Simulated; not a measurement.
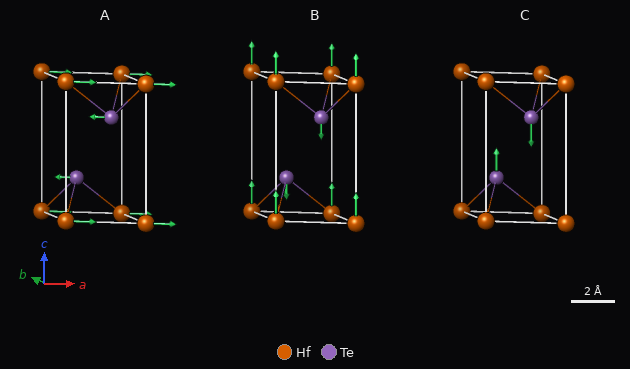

Three optical modes of crystalline HfTe2 at the zone centre, in no order (one member of each degenerate set). The green arrows give the relative displacements of the atoms. The picture is a ball-and-stick view of the cell of the calculation, seen slightly off an axis.

Theory: DFT PBEsol, scalar-relativistic, plane waves, PAW. Settings: plane-wave cutoff 420 eV; k-point mesh 12 × 12 × 6; occupations fermi dirac; smearing width 0.15 eV; no spin polarisation.

The frequencies depend somewhat on the k-mesh and the smearing.

Rank the modes by frequency, softest first.

A (108 cm⁻¹), C (146 cm⁻¹), B (182 cm⁻¹). A, E_u: The Hf sublattice moves against the Te sublattice, along a; the kinetic energy is shared as Hf 59 %, Te 41 %. C, A₁g: The Hf atoms stay at rest; all motion is along c; atoms of one kind move against one another, with no net shift of their sublattice. B, A₂u: The Hf sublattice moves against the Te sublattice, along c; the kinetic energy is shared as Hf 59 %, Te 41 %. The crystal is metallic in this run.

The PBEsol phonon run behind this took 5.5 min (wall time) on one thread of Arm Neoverse V2, with a peak memory of 2.4 GiB. The command was `dft run input.yaml --threads 1 --pin off --max-ram 4096MiB --backend cpu --events-out ev --progress --plain --runs-dir out`. The host was shared, so the time is rough. The program was a development build.
